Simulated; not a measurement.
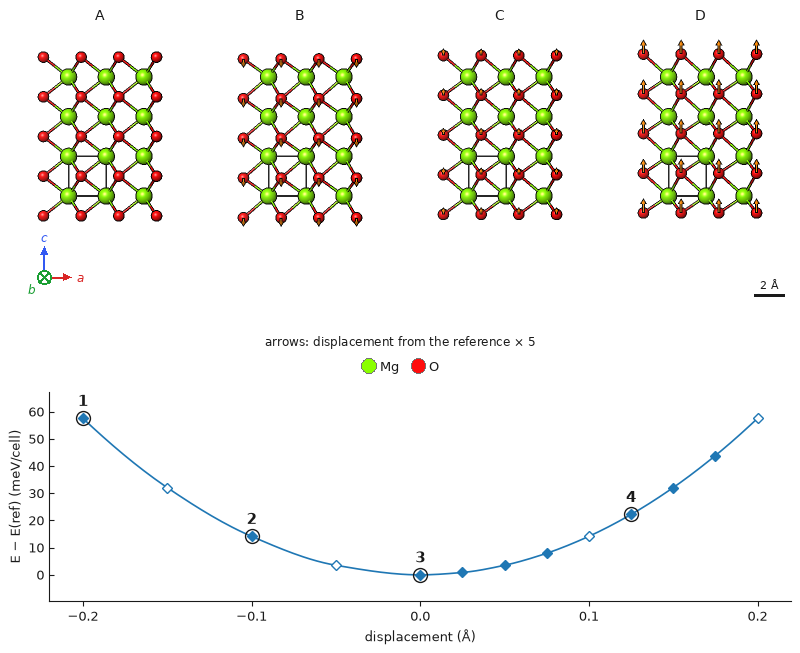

A crystal of MgO (P-6m2): the whole O sublattice is shifted rigidly, towards the nearest copy of atom 2 (O) at 2.680 Å, all else fixed. The frames are shuffled; the numbered points of the plot belong to them. Hollow markers are points alike by symmetry, not computed again. Style: ball-and-stick. Shown: the cell of the calculation, repeated 2 × 3 × 3 with one cell outlined, along the b axis. Orange arrows: displacements from the reference.

All numbers below come from DFT LDA, scalar-relativistic, plane waves, PAW. Set-up: plane-wave cutoff 420 eV; k-point mesh 9 × 9 × 8; occupations gaussian; smearing width 0.05 eV; no spin polarisation. Energies (free energies at the smearing named) are counted from the cell as listed in its source, which wasn't relaxed.

Q: Match the frames to the points.

A: Point 1 is frame D (the displacement −0.20 Å, 57.6 meV/cell); 2 is frame C (the displacement −0.10 Å, 14.2 meV/cell); 3 is frame A (the displacement 0.00 Å, 0.0 meV/cell); 4 is frame B (the displacement 0.125 Å, 22.2 meV/cell). Of the computed points the lowest is at the displacement 0.00 Å, 0.0 meV/cell. A fit over the points gives a curvature at zero of about 2.8 eV/Å² per cell. The well is symmetric. At the highest point the shortest interatomic distance is 2.04 Å, against 2.16 Å in the reference. The distortion takes the space group from P-6m2 to P3m1.

Cost: 9 of the runs behind this (LDA single point; inputs of 2 atoms) took 1.4 to 3 s of wall time each (median 2.2 s), on one thread (processor not recorded). The program was a development build.
